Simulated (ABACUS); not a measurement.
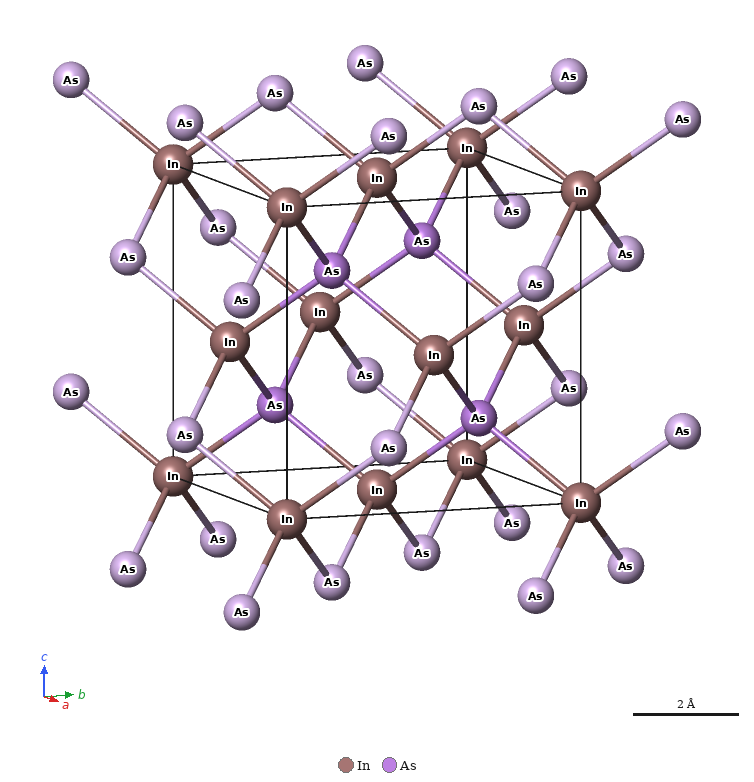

The structure as given in the input (ball-and-stick view of the cell 4 times as large as that of the calculation, set on its symmetry axes, seen slightly off an axis; neighbours outside the cell are drawn fainter). Near neighbours in the crystal (not all of them lie inside the picture): In has 4 As at 2.61 Å; As has 4 In at 2.61 Å.

## Electronic-structure run, with input and output: InAs (part 1 of 2)

System: InAs (F-43m, 2 atoms in the cell).
Method: Kohn-Sham DFT of a periodic cell, PW91, PseudoDojo NC SR 0.5 PBE standard, no spin polarisation (ABACUS 3.10.1).

The structure derives from an entry of the Crystallography Open Database. It belongs to a series of runs on one base structure; here: bands on the converged density.

**The program's output**
```
ABACUS v3.10.1

               Atomic-orbital Based Ab-initio Computation at UStc

 ------------------------------------------------------------------------------------

 READING GENERAL INFORMATION
                           global_out_dir = OUT.InAs/
                           global_in_card = INPUT
                               pseudo_dir = ./
                              orbital_dir =
                                    DSIZE = 4
                                    GSIZE = 1

 READING UNITCELL INFORMATION
                                    ntype = 2
                  lattice constant (Bohr) = 1.88973
              lattice constant (Angstrom) = 1

 READING ATOM TYPE 1
                               atom label = In
                      L=0, number of zeta = 1
                      L=1, number of zeta = 1
                      L=2, number of zeta = 1
             number of atom for this type = 1

 READING ATOM TYPE 2
                               atom label = As
                      L=0, number of zeta = 1
                      L=1, number of zeta = 1
                      L=2, number of zeta = 1
             number of atom for this type = 1

                        TOTAL ATOM NUMBER = 2
DIRECT COORDINATES
    atom                   x                   y                   z     mag                  vx                  vy                  vz
taud_In1            0.0000000000        0.0000000000        0.0000000000  0.0000        0.0000000000        0.0000000000        0.0000000000
taud_As1            0.7500000000        0.7500000000        0.7500000000  0.0000        0.0000000000        0.0000000000        0.0000000000

                          Volume (Bohr^3) = 371.009
                             Volume (A^3) = 54.9778

 Lattice vectors: (Cartesian coordinate: in unit of a_0)
                   +0              +3.018              +3.018
               +3.018                  +0              +3.018
               +3.018              +3.018                  +0
 Reciprocal vectors: (Cartesian coordinate: in unit of 2 pi/a_0)
            -0.165673           +0.165673           +0.165673
            +0.165673           -0.165673           +0.165673
            +0.165673           +0.165673           -0.165673
 The esolver type has been set to : ksdft_pw

                PAO radial cut off (Bohr) = 10

 Read in pseudopotential file is In.upf
                     pseudopotential type = NC
          exchange-correlation functional = PBE
                 nonlocal core correction = 1
                        valence electrons = 13
                                     lmax = 2
                           number of zeta = 3
                     number of projectors = 6
                           L of projector = 0
                           L of projector = 0
                           L of projector = 1
                           L of projector = 1
                           L of projector = 2
                           L of projector = 2
 XC functional updated to : GGA_X_PW91+GGA_C_PW91
          exchange-correlation functional = GGA_X_PW91+GGA_C_PW91
                PAO radial cut off (Bohr) = 10

 Read in pseudopotential file is As.upf
                     pseudopotential type = NC
          exchange-correlation functional = PBE
                 nonlocal core correction = 1
                        valence electrons = 15
                                     lmax = 2
                           number of zeta = 3
                     number of projectors = 6
                           L of projector = 0
                           L of projector = 0
                           L of projector = 1
                           L of projector = 1
                           L of projector = 2
                           L of projector = 2
 XC functional updated to : GGA_X_PW91+GGA_C_PW91
          exchange-correlation functional = GGA_X_PW91+GGA_C_PW91
     initial pseudo atomic orbital number = 18

 SETUP THE ELECTRONS NUMBER
            electron number of element In = 13
      total electron number of element In = 13
            electron number of element As = 15
      total electron number of element As = 15
            AUTOSET number of electrons:  = 28
                           occupied bands = 14
                                   NBANDS = 24
                                   NLOCAL = 18

%%%%%%%%%%%%%%%%%%%%%%%%%%%%%%%%%%%%%%%%%%%%%%%%%%%%%%%%%%%%%%%%%%%%%%%%%%%%%%%%%%%%%%%%%%%%%%%%%%%%%%%%%%
 Warning: the number of valence electrons in pseudopotential > 3 for In: [Kr] 4d10 5s2 5p1
 Warning: the number of valence electrons in pseudopotential > 5 for As: [Ar] 3d10 4s2 4p3
 Pseudopotentials with additional electrons can yield (more) accurate outcomes, but may be less efficient.
 If you're confident that your chosen pseudopotential is appropriate, you can safely ignore this warning.
%%%%%%%%%%%%%%%%%%%%%%%%%%%%%%%%%%%%%%%%%%%%%%%%%%%%%%%%%%%%%%%%%%%%%%%%%%%%%%%%%%%%%%%%%%%%%%%%%%%%%%%%%%

 SETUP THE PLANE WAVE BASIS
 energy cutoff for charge/potential (unit:Ry) = 336
            fft grid for charge/potential = [ 48, 48, 48 ]
                        fft grid division = [ 1, 1, 1 ]
        big fft grid for charge/potential = [ 48, 48, 48 ]
                                     nbxx = 110592
                                     nrxx = 110592

 SETUP PLANE WAVES FOR CHARGE/POTENTIAL
                    number of plane waves = 38709
                         number of sticks = 1507

 PARALLEL PW FOR CHARGE/POTENTIAL
     PROC   COLUMNS(POT)             PW
        1           1507          38709
 --------------- sum -------------------
        1           1507          38709
                            number of |g| = 372
                                  max |g| = 30.3843
                                  min |g| = 0

----------- Double Check Mixing Parameters Begin ------------
mixing_type: broyden
mixing_beta: 0.7
mixing_gg0: 1
mixing_gg0_min: 0.1
mixing_ndim: 8
----------- Double Check Mixing Parameters End ------------

 SETUP K-POINTS
                                    nspin = 1
                                   nkstot = 102
K-POINTS DIRECT COORDINATES
 KPOINTS    DIRECT_X    DIRECT_Y    DIRECT_Z  WEIGHT
       1  0.00000000  0.00000000  0.00000000  1.0000
       2  0.05000000  0.00000000  0.05000000  1.0000
       3  0.10000000  0.00000000  0.10000000  1.0000
       4  0.15000000  0.00000000  0.15000000  1.0000
       5  0.20000000  0.00000000  0.20000000  1.0000
       6  0.25000000  0.00000000  0.25000000  1.0000
       7  0.30000000  0.00000000  0.30000000  1.0000
       8  0.35000000  0.00000000  0.35000000  1.0000
       9  0.40000000  0.00000000  0.40000000  1.0000
      10  0.45000000  0.00000000  0.45000000  1.0000
      11  0.50000000  0.00000000  0.50000000  1.0000
      12  0.50000000  0.02500000  0.52500000  1.0000
      13  0.50000000  0.05000000  0.55000000  1.0000
      14  0.50000000  0.07500000  0.57500000  1.0000
      15  0.50000000  0.10000000  0.60000000  1.0000
      16  0.50000000  0.12500000  0.62500000  1.0000
      17  0.50000000  0.15000000  0.65000000  1.0000
      18  0.50000000  0.17500000  0.67500000  1.0000
      19  0.50000000  0.20000000  0.70000000  1.0000
      20  0.50000000  0.22500000  0.72500000  1.0000
      21  0.50000000  0.25000000  0.75000000  1.0000
      22  0.48750000  0.26250000  0.75000000  1.0000
      23  0.47500000  0.27500000  0.75000000  1.0000
      24  0.46250000  0.28750000  0.75000000  1.0000
      25  0.45000000  0.30000000  0.75000000  1.0000
      26  0.43750000  0.31250000  0.75000000  1.0000
      27  0.42500000  0.32500000  0.75000000  1.0000
      28  0.41250000  0.33750000  0.75000000  1.0000
      29  0.40000000  0.35000000  0.75000000  1.0000
      30  0.38750000  0.36250000  0.75000000  1.0000
[... 72 further k points ...]

           k-point number in this process = 26
       minimum distributed K point number = 25

[... K-POINTS CARTESIAN COORDINATES: 26 rows ...]

[... K-POINTS DIRECT COORDINATES: 26 rows ...]

 SETUP PLANE WAVES FOR WAVE FUNCTIONS
     energy cutoff for wavefunc (unit:Ry) = 84
              fft grid for wave functions = [ 48, 48, 48 ]
                    number of plane waves = 5961
                         number of sticks = 433

 PARALLEL PW FOR WAVE FUNCTIONS
     PROC   COLUMNS(POT)             PW
        1            433           5961
 --------------- sum -------------------
        1            433           5961

 SETUP NONLOCAL PSEUDOPOTENTIALS IN PLANE WAVE BASIS
 In non-local projectors:
 projector 1 L=0
 projector 2 L=0
 projector 3 L=1
 projector 4 L=1
 projector 5 L=2
 projector 6 L=2
 As non-local projectors:
 projector 1 L=0
 projector 2 L=0
 projector 3 L=1
 projector 4 L=1
 projector 5 L=2
 projector 6 L=2
      TOTAL NUMBER OF NONLOCAL PROJECTORS = 36

 Init Non-Local PseudoPotential table :
 Init Non-Local-Pseudopotential done.

                                     npwx = 4909

 Make real space PAO into reciprocal space.
       max mesh points in Pseudopotential = 1001
     dq(describe PAO in reciprocal space) = 0.01
                                    max q = 1104

 number of pseudo atomic orbitals for In is 3
WARNING: norm of atomic wavefunction # 2 of atomic type In is 0.999992, renormalized
WARNING: norm of atomic wavefunction # 3 of atomic type In is 0.998067, renormalized

 number of pseudo atomic orbitals for As is 3
WARNING: norm of atomic wavefunction # 3 of atomic type As is 0.99996, renormalized

 -------------------------------------------
 NONSELF-CONSISTENT
 -------------------------------------------
                                 init_chg = file
 try to read charge from file
 Read in the charge density: OUT.InAs//InAs-CHARGE-DENSITY.restart

 PW ALGORITHM --------------- ION=   1  ELEC=   1--------------------------------

 k(1/102) Iter steps (avg)=14 threshold=1e-07
 k(2/102) Iter steps (avg)=13 threshold=1e-07
 k(3/102) Iter steps (avg)=11 threshold=1e-07
 k(4/102) Iter steps (avg)=12 threshold=1e-07
 k(5/102) Iter steps (avg)=11 threshold=1e-07
 k(6/102) Iter steps (avg)=13 threshold=1e-07
 k(7/102) Iter steps (avg)=15 threshold=1e-07
 k(8/102) Iter steps (avg)=21 threshold=1e-07
 k(9/102) Iter steps (avg)=30 threshold=1e-07
 k(10/102) Iter steps (avg)=21 threshold=1e-07
 k(11/102) Iter steps (avg)=16 threshold=1e-07
 k(12/102) Iter steps (avg)=17 threshold=1e-07
 k(13/102) Iter steps (avg)=20 threshold=1e-07
 k(14/102) Iter steps (avg)=22 threshold=1e-07
 k(15/102) Iter steps (avg)=30 threshold=1e-07
 k(16/102) Iter steps (avg)=17 threshold=1e-07
 k(17/102) Iter steps (avg)=15 threshold=1e-07
 k(18/102) Iter steps (avg)=22 threshold=1e-07
 k(19/102) Iter steps (avg)=24 threshold=1e-07
 k(20/102) Iter steps (avg)=24 threshold=1e-07
 k(21/102) Iter steps (avg)=20 threshold=1e-07
 k(22/102) Iter steps (avg)=23 threshold=1e-07
 k(23/102) Iter steps (avg)=21 threshold=1e-07
 k(24/102) Iter steps (avg)=19 threshold=1e-07
 k(25/102) Iter steps (avg)=18 threshold=1e-07
 k(26/102) Iter steps (avg)=16 threshold=1e-07
[... levels at 26 k points of this process ...]
```

The command was `OMP_NUM_THREADS=1 mpirun -np 4 abacus > log`.
